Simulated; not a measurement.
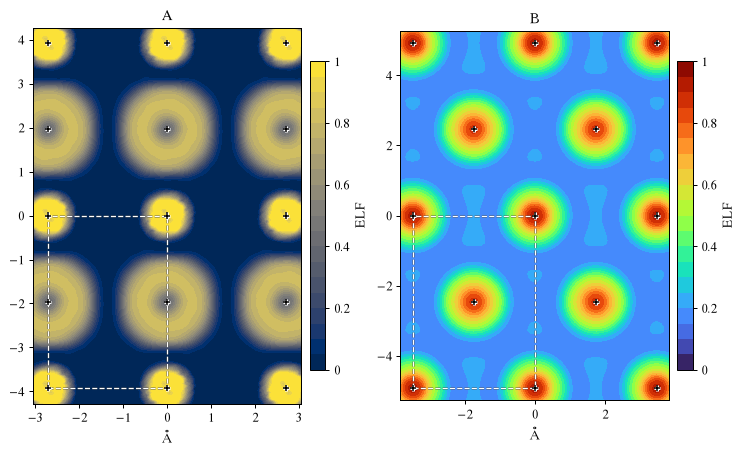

The electron localisation function of 2 systems, each on a plane through atoms (crosses mark nuclei in the plane).

The calculation used DFT r2SCAN, scalar-relativistic, plane waves, PAW.

System 1: CdAg, the (011̄) plane of the conventional cell. Space group Pm-3m; changed on purpose from its base cell (equal strain along all axes, cell held, atoms relaxed: +4.0 %); computed pressure about −7 GPa in this cell; computed without spin polarisation.

System 2: LiF, the (100) plane of the conventional cell. Space group I4/mmm; changed on purpose from its base cell (strain -0.050 along x and y, -0.025 along z, atoms carried along); computed pressure about 10 GPa in this cell.

### Match each panel to its system.

Panel A is system 2, LiF: the plane holds Li and F. Li–F (1.96 Å): the ELF peaks at about 0.80 in the valence shell of F, 0.6 Å from its nucleus, and falls to about 0 next to Li (an ionic contact with no shared pair). Panel B is system 1, CdAg: the plane holds Cd and Ag. Cd–Ag (3.01 Å): the ELF is about 0.15 at the midpoint; no localised pair shows between them.

Of two timed runs behind this (r2SCAN single point; inputs of 2 atoms), the shorter needed 2.9 s of wall time and the longer 17 s, on one thread of virtual AMD Turin (Zen 5). The hosts were shared, so the times are rough. The program was a development build.
